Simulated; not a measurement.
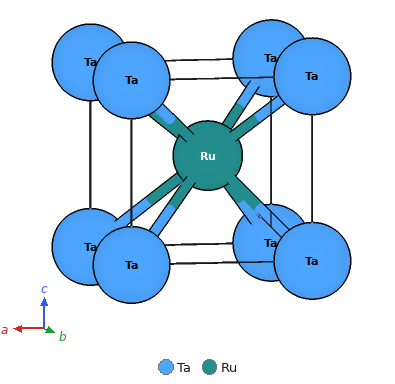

Crystal structure, ball-and-stick style, seen from a general direction. The unit cell is drawn as a box.

TaRu, a = 3.14 Å, b = 3.14 Å, c = 3.14 Å, α = 90.00°, β = 90.00°, γ = 90.00°.

Theory: DFT PBEsol, scalar-relativistic, plane waves, PAW. Numerical settings: a 420 eV plane-wave basis, a 12×12×12 grid in reciprocal space, Gaussian smearing of 0.15 eV, no spin polarisation.

### Is the electronic structure metallic or gapped?

A metal: bands cross the Fermi level.

### What pressure does the calculation give for this cell?

The computed pressure is 2.0 GPa (compressed: it would expand).

The model was built from a structure as deposited in the Crystallography Open Database. The cell was then strained or its atoms displaced on purpose. It went into a calculation with the program.

Time and hardware: the PBEsol single point behind this (2 atoms in its input) took 30 s on one thread of virtual AMD Turin (Zen 5), with a peak memory of 0.81 GiB. The host was shared, so the time is rough. The program was a development build.
